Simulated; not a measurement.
**BeB2: one change and its effect**

System: BeB2 (3 atoms in the cell).
Method of run A: Kohn-Sham DFT of a periodic cell, HSE06 form with a typed share of exact exchange, built-in PAW, no spin polarisation.

The structure derives from a Materials Project entry. Text and figures count atoms from 1; the logs count them from 0 in places.

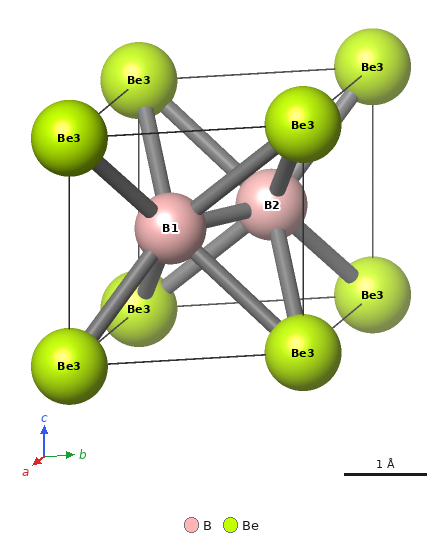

Figure 1. The structure (ball-and-stick view of the cell of the calculation, seen slightly off an axis; atoms are numbered from 1 in the order of the input).

### The input, run A
```yaml
crystal:
  lattice:
    - [2.9296904481, 0.0, 0.0]
    - [-1.464845224, 2.5371863533, 0.0]
    - [0.0, 0.0, 2.877335]
  atoms:
    - { symbol: B, position: [0.6666666667, 0.3333333333, 0.5] }
    - { symbol: B, position: [0.3333333333, 0.6666666667, 0.5] }
    - { symbol: Be, position: [0.0, 0.0, 0.0] }
hamiltonian:
  xc: { exchange: pbe, correlation: pbe, exx: { coeff: 0.3, omega: 0.2 } }
  pseudopotentials: { kind: paw }
kpoints:
  mp_grid: { grid: [5, 5, 5] }
scf:
  occupations: { method: fermi_dirac, width: 0.05 }
output:
  forces: true
  stress: true
  eigenvalues: true
```

Command:
```bash
dft run input.yaml --threads 2 --pin off --max-ram 5632MiB --backend cpu --events-out ev --progress --plain --runs-dir out
```

Hardware: 2 threads of Intel Xeon @ 2.70GHz, 189 GiB of memory available, shared host.

### Output, shortened to warnings, some set-up lines, iterations and results (run A)
```
Warning: output.stress: scf.convergence.dr2_threshold = 1e-7 eV (the SCF's general default) is looser than the 3e-10 eV advised for a printed stress (1e-10 eV for each atom of the cell: 3). What an SCF threshold leaves in a stress goes as its square root, and in the free energy as the threshold itself, and one threshold admits the most on a small cell: of the crystals measured, under no hybrid …
Warning: output.stress: scf.exx.energy_threshold = 1e-6 eV is looser than the 3e-8 eV advised for a stress under a hybrid functional (1e-8 eV for each atom of the cell: 3). Every SCF of the exchange loop can meet its threshold on dr2 while the loop round them stops early: no threshold on dr2 bounds what that leaves in the stress. Set scf.exx.energy_threshold to 3e-8 eV or tighter. The threshold …
Basis set: ecut = 420 eV, 405 PW (Γ), exchange–correlation on 40×40×40 points (8 copies of the dense FFT grid, shifted against one another)
Symmetry: 24 space group operations
k-points: 15 of 125
Initial density: superposition of atomic densities (neutral atoms: chi_scale 0, normalization atom), corrected by the library's trained network
[...]
SCF iter   1: F=—  HF=-404.243623 eV  |F-HF|=—  |Δ(HF+E_count)|=         —  Δρ=2.51e-3  dr2=9.04e-4  ethr=1.77e-3  ⟨swp⟩=7.8  Hψ=645  notcnv=0
SCF iter   2: F=—  HF=-404.243711 eV  |F-HF|=—  |Δ(HF+E_count)|=   8.76e-5  Δρ=1.16e-3  dr2=1.39e-4  ethr=1.13e-5  ⟨swp⟩=2.8  Hψ=227  notcnv=0  defer=1
SCF iter   3: F=—  HF=-404.243781 eV  |F-HF|=—  |Δ(HF+E_count)|=   7.02e-5  Δρ=1.88e-4  dr2=3.35e-6  ethr=4.57e-8  ⟨swp⟩=2.7  Hψ=378  notcnv=0
SCF iter   4: F=—  HF=-404.243784 eV  |F-HF|=—  |Δ(HF+E_count)|=   2.68e-6  Δρ=2.38e-5  dr2=5.74e-8  ethr=4.19e-8  ⟨swp⟩=2.0  Hψ=181  notcnv=0
SCF iter   5: F=-404.243784 eV  HF=-404.243784 eV  |F-HF|=1.22e-10  |Δ(HF+E_count)|=   3.72e-8  Δρ=1.43e-6  dr2=3.44e-10  ethr=7.18e-10  ⟨swp⟩=2.9  Hψ=200  notcnv=0
[... 5 lines ...]
SCF 2 stopped early in 4 iterations: F = -404.555208 eV  dr2 = 1.16e-6
SCF iter   1: F=—  HF=-404.555197 eV  |F-HF|=—  |Δ(HF+E_count)|=         —  Δρ=3.66e-5  dr2=2.86e-7  ethr=3.72e-7  ⟨swp⟩=5.1  Hψ=374  notcnv=0
SCF iter   2: F=—  HF=-404.555197 eV  |F-HF|=—  |Δ(HF+E_count)|=   2.10e-7  Δρ=2.39e-5  dr2=6.33e-8  ethr=2.64e-9  ⟨swp⟩=3.1  Hψ=236  notcnv=0
SCF iter   3: F=-404.555197 eV  HF=-404.555197 eV  |F-HF|=8.72e-10  |Δ(HF+E_count)|=   5.90e-9  Δρ=4.12e-6  dr2=2.23e-9  ethr=7.09e-10  ⟨swp⟩=3.3  Hψ=239  notcnv=0
SCF 3 converged in 3 iterations: F = -404.555197 eV  dr2 = 2.23e-9
  Residual-converged pass: ⟨swp⟩=2.9  Hψ=204  notcnv=0  max |occ|·‖R‖ = 2.3e-6 eV (tolerance 2.4e-6 eV)  dr2=2.25e-9  dr2_onsite=9.73e-11  max |Δocc| = 1.4e-11
hybrid outer 2: dexx = +4.182e-7 eV, tail = 5.59e-9 eV, Δε = 2.26e-3 eV (about 8.08e-5 eV left of the loop's levels)
hybrid SCF converged: 2 outer / 7 inner (+5 warm-up), last move |dexx| = 4.18e-7 eV, tail = 5.59e-9 eV
Stability not checked: this state was not tested for a lower state beside it, because the functional holds exact exchange (a hybrid, or Hartree-Fock), whose exchange loop this test does not read (fock_operator; see scf.lower_state_search)
Free energy (F): -404.555197 eV
Frozen-core exchange: fock
Harris-Foulkes:  -404.555197 eV  (|F-HF|=8.72e-10)
Internal energy: -404.551401 eV  (E = F + TS)
E sigma→0 (E₀):  -404.553299 eV
Entropy (-TS):   -0.003796 eV (-1.265 meV/atom)
Fermi energy:    9.303191 eV
--- Per-component energies (eV) ---
  E_band       = 19.106953
  E_kinetic    = 119.101452
  E_local      = -38.410081  (includes V_loc(G=0)·N_el)
  E_nonlocal   = 26.592922
  E_hartree    = 13.029790
  E_xc         = -66.464365
  E_vxc        = -75.931177  (∫ρ·V_xc dr)
  E_exx        = -16.015678  (= α·E_x^exact, valence–valence)
  E_paw        = -219.003905  (= ΣΔE_a)
  E_vpaw       = -6.274265  (= ΣTr[D̂ρ^β])
  E_aug_tail   = -0.000005  (compensation charges beyond the density's cutoff)
  E_ewald      = -223.340931
  E_core_change = -0.040599  (= ΣΔE_core)
  E_smearing   = -0.003796  (= −TS)
  E_closure    = 0.000000  (closes the sum)
  Σ components = -404.555197   (vs F -404.555197, Δ=0.00e0)
--- Forces (eV/Å), atoms counted from 1 ---
  atom   1  B      0.00000000     0.00000000    -0.00000000
  atom   2  B     -0.00000000    -0.00000000     0.00000000
  atom   3  Be     0.00000000     0.00000000     0.00000000
  max |Σ_I F_I| component: 4.63e-18 eV/Å
--- Stress (GPa, compression-positive) ---
       -3.077418       0.000000       0.000000
        0.000000      -3.077418       0.000000
        0.000000       0.000000      -1.171265
  P = ⅓ Tr σ = -2.4420 GPa (-24.420 kbar)
```

The input of run B differs as follows (lines with − go, lines with + come):
```diff
-  xc: { exchange: pbe, correlation: pbe, exx: { coeff: 0.3, omega: 0.2 } }
+  xc: { exchange: pbe, correlation: pbe, exx: { coeff: 0.5, omega: 0.2 } }
```

What does this change do to the results?

The total energies belong to different methods, so their difference says nothing on which is more stable or more accurate. The pressure goes from −2.44 to −3.59 GPa. The SCF takes 22 iterations against 12.

### Output, shortened to warnings, some set-up lines, iterations and results (run B)
```
Warning: output.stress: scf.convergence.dr2_threshold = 1e-7 eV (the SCF's general default) is looser than the 3e-10 eV advised for a printed stress (1e-10 eV for each atom of the cell: 3). What an SCF threshold leaves in a stress goes as its square root, and in the free energy as the threshold itself, and one threshold admits the most on a small cell: of the crystals measured, under no hybrid …
Warning: output.stress: scf.exx.energy_threshold = 1e-6 eV is looser than the 3e-8 eV advised for a stress under a hybrid functional (1e-8 eV for each atom of the cell: 3). Every SCF of the exchange loop can meet its threshold on dr2 while the loop round them stops early: no threshold on dr2 bounds what that leaves in the stress. Set scf.exx.energy_threshold to 3e-8 eV or tighter. The threshold …
Basis set: ecut = 420 eV, 405 PW (Γ), exchange–correlation on 40×40×40 points (8 copies of the dense FFT grid, shifted against one another)
Symmetry: 24 space group operations
k-points: 15 of 125
Initial density: superposition of atomic densities (neutral atoms: chi_scale 0, normalization atom), corrected by the library's trained network
[...]
SCF iter   1: F=—  HF=-404.237148 eV  |F-HF|=—  |Δ(HF+E_count)|=         —  Δρ=2.52e-3  dr2=9.24e-4  ethr=1.77e-3  ⟨swp⟩=7.8  Hψ=645  notcnv=0
SCF iter   2: F=—  HF=-404.237227 eV  |F-HF|=—  |Δ(HF+E_count)|=   7.95e-5  Δρ=1.16e-3  dr2=1.40e-4  ethr=1.16e-5  ⟨swp⟩=2.8  Hψ=227  notcnv=0  defer=1
SCF iter   3: F=—  HF=-404.237297 eV  |F-HF|=—  |Δ(HF+E_count)|=   6.93e-5  Δρ=1.93e-4  dr2=3.51e-6  ethr=4.77e-8  ⟨swp⟩=2.7  Hψ=376  notcnv=0
SCF iter   4: F=—  HF=-404.237300 eV  |F-HF|=—  |Δ(HF+E_count)|=   2.85e-6  Δρ=2.40e-5  dr2=5.82e-8  ethr=4.39e-8  ⟨swp⟩=2.0  Hψ=181  notcnv=0
SCF iter   5: F=-404.237300 eV  HF=-404.237300 eV  |F-HF|=1.80e-10  |Δ(HF+E_count)|=   3.83e-8  Δρ=1.55e-6  dr2=4.31e-10  ethr=7.27e-10  ⟨swp⟩=2.8  Hψ=198  notcnv=0
[... 17 lines ...]
SCF iter   7: F=-404.793859 eV  HF=-404.793859 eV  |F-HF|=2.22e-11  |Δ(HF+E_count)|=   7.36e-9  Δρ=3.26e-7  dr2=2.06e-9  ethr=1.66e-12  ⟨swp⟩=3.9  Hψ=269  notcnv=0
SCF 4 converged in 7 iterations: F = -404.793859 eV  dr2 = 2.06e-9
SCF iter   1: F=—  HF=-404.793859 eV  |F-HF|=—  |Δ(HF+E_count)|=         —  Δρ=1.67e-6  dr2=8.17e-10  ethr=1.67e-9  ⟨swp⟩=4.6  Hψ=298  notcnv=0
SCF iter   2: F=-404.793859 eV  HF=-404.793859 eV  |F-HF|=2.73e-12  |Δ(HF+E_count)|=  3.64e-10  Δρ=2.08e-7  dr2=8.95e-11  ethr=8.71e-12  ⟨swp⟩=3.0  Hψ=231  notcnv=0
SCF 5 converged in 2 iterations: F = -404.793859 eV  dr2 = 8.95e-11
  Residual-converged pass: ⟨swp⟩=2.0  Hψ=155  notcnv=0  max |occ|·‖R‖ = 2.4e-6 eV (tolerance 2.4e-6 eV)  dr2=8.95e-11  dr2_onsite=2.54e-13  max |Δocc| = 1.7e-14
hybrid outer 4: dexx = +4.485e-10 eV, tail = 1.82e-10 eV, Δε = 6.15e-5 eV (about 1.39e-5 eV left of the loop's levels), ΔF = 4.63e-18 eV/Å (tail 1.28e-18)
hybrid SCF converged: 4 outer / 17 inner (+5 warm-up), last move |dexx| = 4.48e-10 eV, tail = 1.82e-10 eV
Stability not checked: this state was not tested for a lower state beside it, because the functional holds exact exchange (a hybrid, or Hartree-Fock), whose exchange loop this test does not read (fock_operator; see scf.lower_state_search)
Free energy (F): -404.793859 eV
Frozen-core exchange: fock
Harris-Foulkes:  -404.793859 eV  (|F-HF|=2.73e-12)
Internal energy: -404.789467 eV  (E = F + TS)
E sigma→0 (E₀):  -404.791663 eV
Entropy (-TS):   -0.004392 eV (-1.464 meV/atom)
Fermi energy:    9.194059 eV
--- Per-component energies (eV) ---
  E_band       = 12.647582
  E_kinetic    = 118.998140
  E_local      = -37.912970  (includes V_loc(G=0)·N_el)
  E_nonlocal   = 26.127108
  E_hartree    = 13.138698
  E_xc         = -54.342105
  E_vxc        = -61.247687  (∫ρ·V_xc dr)
  E_exx        = -26.773276  (= α·E_x^exact, valence–valence)
  E_paw        = -220.615440  (= ΣΔE_a)
  E_vpaw       = -6.047864  (= ΣTr[D̂ρ^β])
  E_aug_tail   = -0.000005  (compensation charges beyond the density's cutoff)
  E_ewald      = -223.340931
  E_core_change = -0.068687  (= ΣΔE_core)
  E_smearing   = -0.004392  (= −TS)
  E_closure    = 0.000000  (closes the sum)
  Σ components = -404.793859   (vs F -404.793859, Δ=5.68e-14)
--- Forces (eV/Å), atoms counted from 1 ---
  atom   1  B      0.00000000     0.00000000    -0.00000000
  atom   2  B     -0.00000000    -0.00000000     0.00000000
  atom   3  Be     0.00000000     0.00000000     0.00000000
  max |Σ_I F_I| component: 4.63e-18 eV/Å
--- Stress (GPa, compression-positive) ---
       -3.793728       0.000000       0.000000
        0.000000      -3.793728       0.000000
        0.000000       0.000000      -3.168142
  P = ⅓ Tr σ = -3.5852 GPa (-35.852 kbar)
```

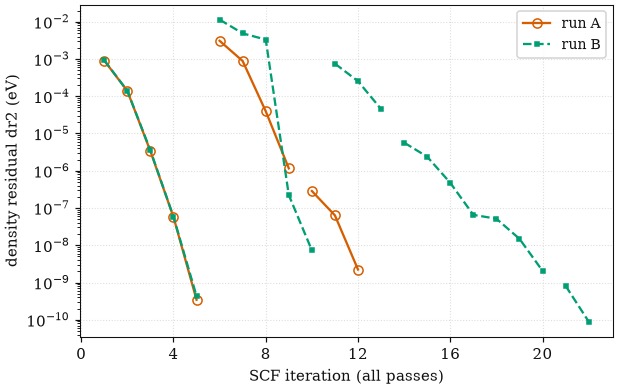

Figure 2. Convergence of the two runs: density residual dr2 against the SCF iteration. A break in a curve parts two SCF passes. Run A takes 12 iterations in all, and run B takes 22.

### The two runs side by side

| quantity | run A | run B |
| --- | --- | --- |
| outcome | converged | converged |
| free energy per atom (eV) | −134.8517 | −134.9313 |
| energy per atom, smearing taken to zero (eV) | −134.8511 | −134.9306 |
| gap on the mesh (eV) | 0.00 | 0.00 |
| pressure (GPa) | −2.44 | −3.59 |
| largest force (eV/Å) | 0.000 | 0.000 |
| SCF iterations | 12 | 22 |
| irreducible k-points | 15 | 15 |
| plane waves at Γ | 405 | 405 |
| wall time (shared host) | 6.5 s | 8.7 s |

For both runs: Warnings: the exchange loop's threshold is looser than advised for the stress; the SCF threshold is looser than advised for the printed stress. The k-point mesh may be coarse for a cell of this size, so the results may not be converged.
